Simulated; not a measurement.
Cell and atoms:

Space group C222_1 (No. 20). a = 4.928 Å, b = 8.817 Å, c = 8.202 Å, α = 90.00°, β = 90.00°, γ = 90.00°
```json
{"atom": "Si", "site": "8c", "symmetry": "1", "x": "0.0913", "y": "0.3362", "z": "0.5628"}
{"atom": "O", "site": "8c", "symmetry": "1", "x": "0.3398", "y": "0.2181", "z": "0.5489"}
{"atom": "O", "site": "4b", "symmetry": ".2.", "x": "0.0000", "y": "0.3458", "z": "0.7500"}
{"atom": "O", "site": "4a", "symmetry": "2..", "x": "0.8073", "y": "0.5000", "z": "0.0000"}
```

Q: Say what kind of structure these coordinates give.

A: The structure is one of SiO$_{2}$. Within 0.01 Å the space group is C222_1 (No. 20), base-centred orthorhombic. Cell content: 8 Si, 16 O, that is 8 formula units. The polyhedra are SiO4 tetrahedra; they share corners. The Si atoms are each bonded to four O in a tetrahedral arrangement at 1.60 to 1.61 Å. O bonds to two Si at 1.60 to 1.61 Å. The bonds build a three-dimensional framework.

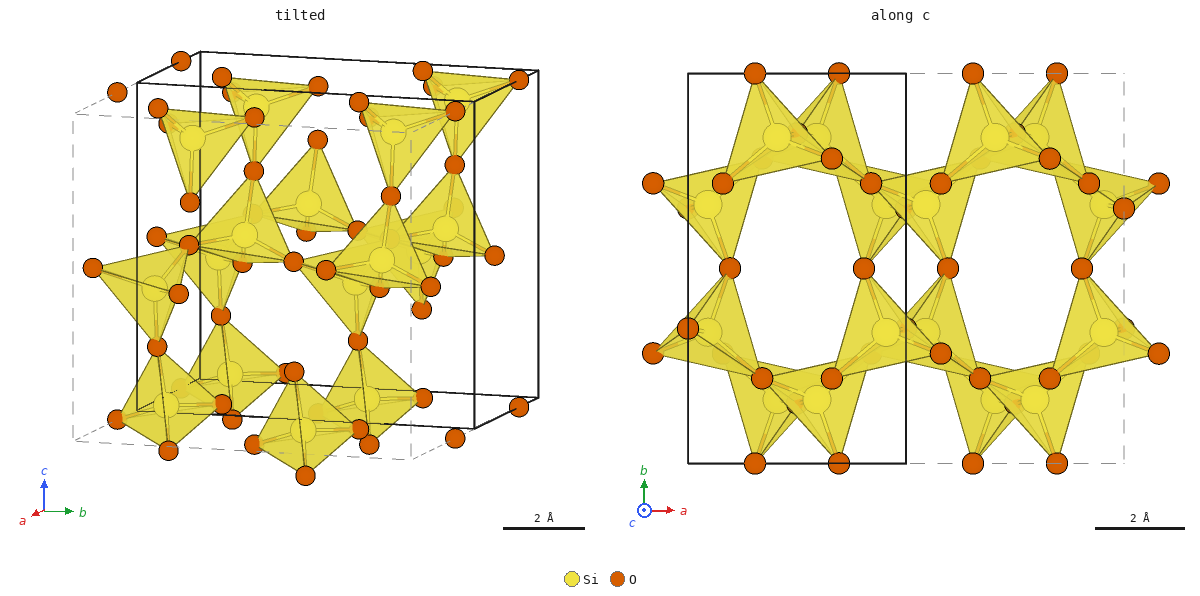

This polyhedral model is shown slightly off an axis and along the c axis. 2×1×1 cells are drawn; the solid outline is the drawn cell (a repeat of the simulation cell). Some atoms of the next cells are drawn as well. Colours: silicon yellow, oxygen orange.

It goes back to a structure listed in the Materials Project. The final geometry of a relaxation with the program, DFT r2SCAN, scalar-relativistic, plane waves, PAW is shown.

A run of the r2SCAN cell relaxation behind this (12 atoms in its input) took 10 min on 2 threads of Intel Xeon Platinum 8488C (Sapphire Rapids), with a peak memory of 1.1 GiB. The command was `dft run input.yaml --threads 2 --pin off --max-ram 5120MiB --backend cpu --events-out ev --progress --plain --runs-dir out`. The host was shared with other jobs. The program was a development build.
